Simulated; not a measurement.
## Two runs on Ta

System: Ta (P-1, 1 atom in the cell).
Method of the first run: DFT PBE, scalar-relativistic, plane waves, PAW, no spin polarisation.

The structure derives from an entry of the Crystallography Open Database. Text and figures count atoms from 1; the logs count them from 0 in places.

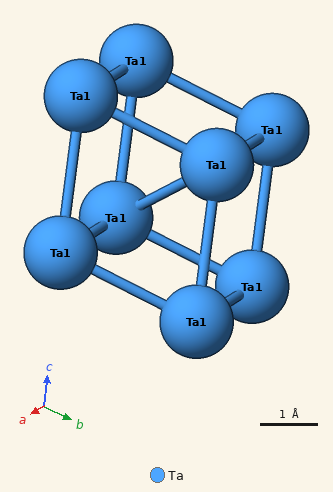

The input geometry (ball-and-stick view of the cell of the calculation, seen slightly off an axis; atoms are numbered from 1 in the order of the input). Near neighbours in the crystal (not all of them lie inside the picture): Ta has 8 Ta at 2.72 to 2.81 Å.

Input, the first run:
```yaml
crystal:
  lattice:
    - [-1.5860379272, 1.539736036, 1.6081155408]
    - [1.5707801, -1.5436660824, 1.59678776]
    - [1.6520891272, 1.6097172824, -1.6120455872]
  atoms:
    - { symbol: Ta, position: [0.0, 0.0, 0.0] }
basis:
  ecutwfc: 420
kpoints:
  mp_grid: { grid: [16, 16, 16] }
hamiltonian:
  xc: pbe
scf:
  occupations: { method: gaussian, width: 0.1 }
output:
  forces: true
  stress: true
  eigenvalues: true
```

Command:
```bash
dft run input.yaml --threads 1 --pin off --max-ram 1331MiB --backend cpu --events-out ev --progress --plain --runs-dir out
```

Hardware: 1 thread of an x86-64 CPU, shared host.

Output, shortened to warnings, some set-up lines, iterations and results (the first run):
```
Basis set: ecut = 420 eV, 321 PW (Γ), exchange–correlation on 40×40×40 points (8 copies of the dense FFT grid, shifted against one another)
Symmetry: 2 space group operations
k-points: 2052 of 4096
Initial density: superposition of atomic densities (neutral atoms: chi_scale 0, normalization atom), corrected by the library's trained network
[...]
SCF iter   1: F=—  HF=-9932.076643 eV  |F-HF|=—  |Δ(HF+E_count)|=         —  Δρ=4.01e-3  dr2=1.72e-3  ethr=1.77e-3  ⟨swp⟩=5.2  Hψ=126584  notcnv=0
SCF iter   2: F=—  HF=-9932.075794 eV  |F-HF|=—  |Δ(HF+E_count)|=   8.49e-4  Δρ=1.44e-3  dr2=1.20e-4  ethr=1.32e-5  ⟨swp⟩=1.9  Hψ=44481  notcnv=0
SCF iter   3: F=—  HF=-9932.075812 eV  |F-HF|=—  |Δ(HF+E_count)|=   1.83e-5  Δρ=3.74e-4  dr2=5.17e-6  ethr=9.24e-7  ⟨swp⟩=2.2  Hψ=26595  notcnv=0
SCF iter   4: F=—  HF=-9932.075817 eV  |F-HF|=—  |Δ(HF+E_count)|=   4.42e-6  Δρ=2.28e-5  dr2=3.45e-8  ethr=3.98e-8  ⟨swp⟩=2.2  Hψ=31964  notcnv=0
SCF iter   5: F=-9932.075817 eV  HF=-9932.075817 eV  |F-HF|=3.64e-11  |Δ(HF+E_count)|=   8.37e-9  Δρ=6.79e-6  dr2=2.57e-9  ethr=2.65e-10  ⟨swp⟩=2.0  Hψ=32348  notcnv=0
SCF iter   6: F=-9932.075817 eV  HF=-9932.075817 eV  |F-HF|=4.37e-11  |Δ(HF+E_count)|=  1.89e-10  Δρ=7.19e-7  dr2=4.91e-11  ethr=1.98e-11  ⟨swp⟩=2.0  Hψ=72677  notcnv=0
SCF 1 converged in 6 iterations: F = -9932.075817 eV  dr2 = 4.91e-11
SCF converged after 6 iterations
Free energy (F): -9932.075817 eV
Harris-Foulkes:  -9932.075817 eV  (|F-HF|=4.37e-11)
Internal energy: -9932.069477 eV  (E = F + TS)
E sigma→0 (E₀):  -9932.072647 eV
Entropy (-TS):   -0.006340 eV (-6.340 meV/atom)
Fermi energy:    20.915882 eV
--- Per-component energies (eV) ---
  E_band       = -72.905558
  E_kinetic    = 370.450857
  E_local      = -489.003033  (includes V_loc(G=0)·N_el)
  E_nonlocal   = 16.274266
  E_hartree    = 174.729183
  E_xc         = -219.971455
  E_vxc        = -206.069810  (∫ρ·V_xc dr)
  E_paw        = -8397.462186  (= ΣΔE_a)
  E_vpaw       = -114.016499  (= ΣTr[D̂ρ^β])
  E_aug_tail   = 0.000153  (compensation charges beyond the density's cutoff)
  E_ewald      = -1387.087262
  E_smearing   = -0.006340  (= −TS)
  E_closure    = 0.000000  (closes the sum)
  Σ components = -9932.075817   (vs F -9932.075817, Δ=0.00e0)
--- Forces (eV/Å), atoms counted from 1 ---
  atom   1  Ta     0.00000000     0.00000000     0.00000000
  max |Σ_I F_I| component: 0.00e0 eV/Å
--- Stress (GPa, compression-positive) ---
       27.236786      -3.809572       0.963792
       -3.809572      30.075699       0.233475
        0.963792       0.233475      28.363213
  P = ⅓ Tr σ = 28.5586 GPa (285.586 kbar)
```

For the second run the input was changed thus:
```diff
-    - [-1.5860379272, 1.539736036, 1.6081155408]
-    - [1.5707801, -1.5436660824, 1.59678776]
-    - [1.6520891272, 1.6097172824, -1.6120455872]
+    - [-1.65128, 1.65128, 1.65128]
+    - [1.65128, -1.65128, 1.65128]
+    - [1.65128, 1.65128, -1.65128]
-  mp_grid: { grid: [16, 16, 16] }
+  mp_grid: { grid: [8, 8, 8] }
```

Predict how the results change.

With the same functional and potentials, the second run lies 198.5 meV per atom lower (other lines of the input change too). The pressure goes from 28.56 to 0.99 GPa. The volume per atom goes from 16.26 to 18.01 Å³. The number of SCF iterations is the same. The irreducible k-points go from 2052 to 29. The plane waves at Γ go from 321 to 369.

Output, shortened to warnings, some set-up lines, iterations and results (the second run):
```
Basis set: ecut = 420 eV, 369 PW (Γ), exchange–correlation on 40×40×40 points (8 copies of the dense FFT grid, shifted against one another)
Symmetry: 48 space group operations
k-points: 29 of 512
Initial density: superposition of atomic densities (neutral atoms: chi_scale 0, normalization atom), corrected by the library's trained network
[...]
SCF iter   1: F=—  HF=-9932.274644 eV  |F-HF|=—  |Δ(HF+E_count)|=         —  Δρ=3.14e-3  dr2=9.17e-4  ethr=1.77e-3  ⟨swp⟩=5.2  Hψ=1791  notcnv=0
SCF iter   2: F=—  HF=-9932.274265 eV  |F-HF|=—  |Δ(HF+E_count)|=   3.79e-4  Δρ=1.22e-3  dr2=8.97e-5  ethr=7.05e-6  ⟨swp⟩=2.0  Hψ=635  notcnv=0
SCF iter   3: F=—  HF=-9932.274305 eV  |F-HF|=—  |Δ(HF+E_count)|=   3.97e-5  Δρ=2.78e-4  dr2=3.52e-6  ethr=6.90e-7  ⟨swp⟩=1.9  Hψ=349  notcnv=0
SCF iter   4: F=-9932.274308 eV  HF=-9932.274308 eV  |F-HF|=4.00e-8  |Δ(HF+E_count)|=   3.29e-6  Δρ=3.57e-5  dr2=7.81e-8  ethr=2.71e-8  ⟨swp⟩=2.4  Hψ=488  notcnv=0
SCF iter   5: F=-9932.274308 eV  HF=-9932.274308 eV  |F-HF|=1.25e-9  |Δ(HF+E_count)|=   2.89e-8  Δρ=8.81e-6  dr2=4.87e-9  ethr=6.01e-10  ⟨swp⟩=2.0  Hψ=489  notcnv=0
SCF iter   6: F=-9932.274308 eV  HF=-9932.274308 eV  |F-HF|=9.09e-12  |Δ(HF+E_count)|=  9.64e-10  Δρ=7.25e-7  dr2=2.93e-11  ethr=3.75e-11  ⟨swp⟩=2.9  Hψ=1074  notcnv=0
SCF 1 converged in 6 iterations: F = -9932.274308 eV  dr2 = 2.93e-11
SCF converged after 6 iterations
Free energy (F): -9932.274308 eV
Harris-Foulkes:  -9932.274308 eV  (|F-HF|=9.09e-12)
Internal energy: -9932.270541 eV  (E = F + TS)
E sigma→0 (E₀):  -9932.272425 eV
Entropy (-TS):   -0.003767 eV (-3.767 meV/atom)
Fermi energy:    18.663777 eV
--- Per-component energies (eV) ---
  E_band       = -103.013048
  E_kinetic    = 366.155658
  E_local      = -547.912919  (includes V_loc(G=0)·N_el)
  E_nonlocal   = 15.097558
  E_hartree    = 190.447649
  E_xc         = -218.515662
  E_vxc        = -204.135420  (∫ρ·V_xc dr)
  E_paw        = -8396.731544  (= ΣΔE_a)
  E_vpaw       = -113.113399  (= ΣTr[D̂ρ^β])
  E_aug_tail   = 0.000163  (compensation charges beyond the density's cutoff)
  E_ewald      = -1340.811443
  E_smearing   = -0.003767  (= −TS)
  E_closure    = -0.000000  (closes the sum)
  Σ components = -9932.274308   (vs F -9932.274308, Δ=0.00e0)
--- Forces (eV/Å), atoms counted from 1 ---
  atom   1  Ta     0.00000000     0.00000000     0.00000000
  max |Σ_I F_I| component: 2.47e-32 eV/Å
--- Stress (GPa, compression-positive) ---
        0.986706       0.000000       0.000000
       -0.000000       0.986706      -0.000000
        0.000000      -0.000000       0.986706
  P = ⅓ Tr σ = 0.9867 GPa (9.867 kbar)
```

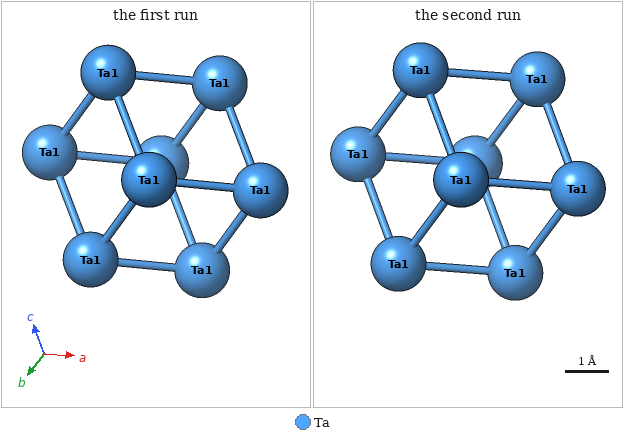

The two input geometries at one scale (ball-and-stick view of the cell of the calculation, seen at an oblique angle). The atoms keep their places relative to the cell (all moves are under 0.005 Å). The volume changes by +10.8 %, with a 2.734 → 2.860 Å (+4.6 %), b 2.720 → 2.860 Å (+5.1 %), c 2.814 → 2.860 Å (+1.6 %), α 108.8° → 109.5°, β 110.8° → 109.5°, γ 108.0° → 109.5°. Among the contacts that change: Ta1–Ta1 2.720 → 2.860 Å.

The two runs side by side:

| quantity | the first run | the second run |
| --- | --- | --- |
| outcome | converged | converged |
| free energy per atom (eV) | −9932.0758 | −9932.2743 |
| energy per atom, smearing taken to zero (eV) | −9932.0726 | −9932.2724 |
| gap on the mesh (eV) | 0.00 | 0.00 |
| pressure (GPa) | 28.56 | 0.99 |
| volume per atom (Å³) | 16.26 | 18.01 |
| largest force (eV/Å) | 0.000 | 0.000 |
| SCF iterations | 6 | 6 |
| irreducible k-points | 2052 | 29 |
| plane waves at Γ | 321 | 369 |
| wall time (shared host) | 46 s | 1.8 s |

For both runs: Spin–orbit coupling is left out, which matters for Ta. For the first run: The cell is under a pressure of 29 GPa at this level, so it is not at its equilibrium volume.
